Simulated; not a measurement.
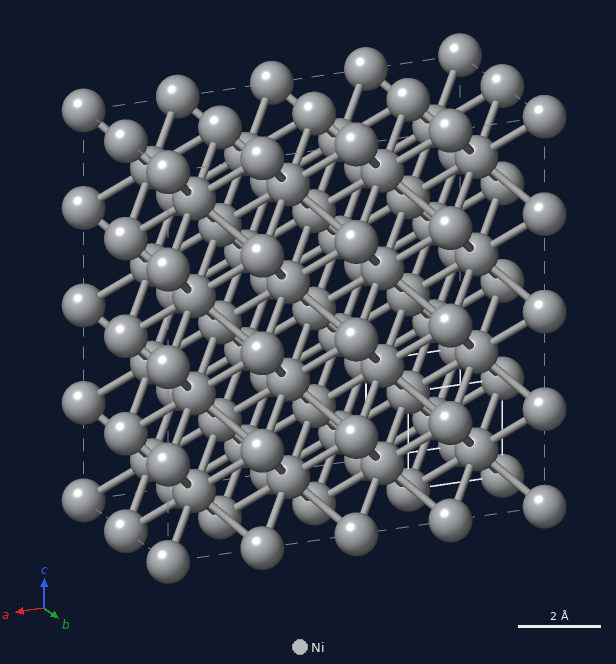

Ball-and-stick drawing of the structure, looking from a general direction. The solid frame is a single conventional unit cell within a 4×2×4 block. Cell: a = 2.546 Å, b = 2.546 Å, c = 2.546 Å, α = 90.00°, β = 90.00°, γ = 90.00°.

- The element is nickel.
- The symmetry is that of Im-3m (No. 229), on a body-centred cubic lattice.
- Among the common structure types it is body-centred cubic (W type).
- The cell holds two atoms.
- Each Ni atom is coordinated by eight Ni in a cubic arrangement at about 2.2 Å. Some metal-metal contacts may not be counted.
- The bonds build a three-dimensional framework.

The initial geometry was a structure listed in the Materials Project. The cell was then strained or its atoms displaced on purpose. The program was used for an electronic-structure calculation on it.

At this level of theory the cell isn't at rest (compressed, at 92 GPa), so its distances can differ from those at equilibrium, the more so the softer the solid.

The PBEsol single point behind this took 24 s on one thread of Intel Xeon at 2.7 GHz, with a peak memory of 0.41 GiB. Launch command: `dft run input.yaml --threads 1 --pin off --max-ram 2560MiB --backend cpu --events-out ev --progress --plain --runs-dir out`. The host was shared, so the time is rough. The program was a development build.
